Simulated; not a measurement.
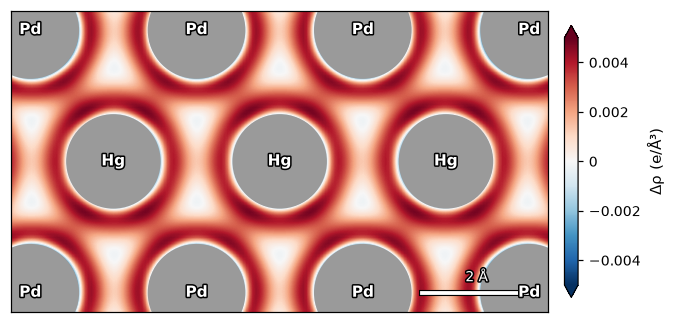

HgPd: difference of two self-consistent densities at the same geometry, ρ(LDA) − ρ(PBE), on the (011̄) plane of the conventional cell. Grey discs cover the cores, where the PAW densities can't be compared. Cores are masked to 0.9 Å (Hg) and 0.9 Å (Pd).

Space group P4/mmm. Spin-orbit coupling, left out here, splits and shifts the levels of such heavy elements, by tenths of an eV up to several eV.

Both runs: unnamed code, scalar-relativistic, plane waves and PAW, same cutoff, k-points and PAW files (made with PBE).

**How does the change of level move the electrons?**

Against PBE, and outside the masked cores, the largest gain, 0.005 e/Å³, lies 1.1 Å from a mercury nucleus and 1.7 Å from a palladium one, and the largest loss, 0.002 e/Å³, lies 1.9 Å from a mercury nucleus and 2.1 Å from a palladium one. Bader charges are Hg +0.09 and Pd −0.09 e with PBE and Hg +0.09 and Pd −0.09 e with LDA. Among metals such charges hang on how the charge between the atoms is shared out. At this volume the pressure is 8 GPa with PBE and −5 GPa with LDA.

Run times: 13 s (LDA) and 15 s (base cell), on 1 thread of Arm Neoverse V1 (shared host).
